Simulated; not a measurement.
Run report: HfS₂ (charge −1), single-point calculation

HfS₂ (slab, 6 atoms in the cell, total charge −1), set up with DFT PBE, scalar-relativistic, plane waves, PAW.

The structure derives from a Materials Project entry. It belongs to a series of runs on one base structure; here: total charge: -1.

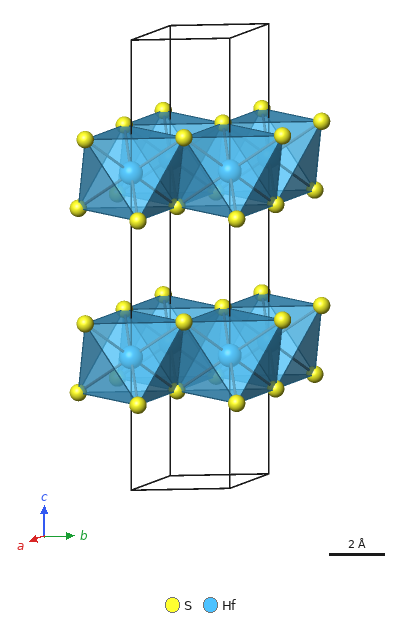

*The structure as given in the input (polyhedral view of the cell of the calculation, with the vacuum cut short, seen slightly off an axis; polyhedra are completed across the faces of the cell). An atom can appear more than once, as a periodic image.*

### The input
```yaml
crystal:
  lattice:
    - [3.6514120884, 0.0, 0.0]
    - [-1.8257060442, 3.1622156282, 0.0]
    - [0.0, 0.0, 24.7509639117]
  atoms:
    - { symbol: S, position: [0.6666666667, 0.3333333333, 0.3030185017] }
    - { symbol: Hf, position: [0.0, 0.0, 0.3614732908] }
    - { symbol: S, position: [0.3333333333, 0.6666666667, 0.41992808] }
    - { symbol: S, position: [0.6666666667, 0.3333333333, 0.58007192] }
    - { symbol: Hf, position: [0.0, 0.0, 0.6385267092] }
    - { symbol: S, position: [0.3333333333, 0.6666666667, 0.6969814983] }
total_charge: -1
basis:
  ecutwfc: 420
kpoints:
  mp_grid: { grid: [9, 9, 1] }
hamiltonian:
  xc: pbe
scf:
  occupations: { method: gaussian, width: 0.05 }
  max_iter: 97
output:
  forces: true
  stress: true
  eigenvalues: true
efield:
  axis: 3
  dipole_correction: true
  ramp_width: 0.04
```

Run as:
```bash
dft run input.yaml --threads 1 --pin off --max-ram 2560MiB --backend cpu --events-out ev --progress --plain --runs-dir out
```

### Log
```
Error: efield: with total_charge ≠ 0 without external_charges — the saw-weighted dipole of a charged cell depends on the ramp position (the isolated-slab reference a dipole correction restores does not exist for a charged slab), so the field energy is ill-defined under the jellium convention; neutralise the cell or drop the efield: block, which crystal.periodic lets a charged slab do
```

### What the run reported

```json
{"quantity": "outcome", "value": "refused by the program"}
{"quantity": "hardware", "value": "1 thread of Intel Xeon @ 2.90GHz (Ice Lake), 192 GiB of memory available, shared host"}
```

### What went wrong

The program refused the input: “efield: with total_charge ≠ 0 without external_charges — the saw-weighted dipole of a charged cell depends on the ramp position (the isolated-slab reference a dipole correction restores does not exist for a charged slab), so the field energy is ill-defined under the jellium convention …”

Cost: the PBE single point behind this (6 atoms in its input) lasted 0.03 s of wall time on one thread of Intel Xeon Platinum 8375C (Ice Lake). The machine was shared, and the program was a development build.
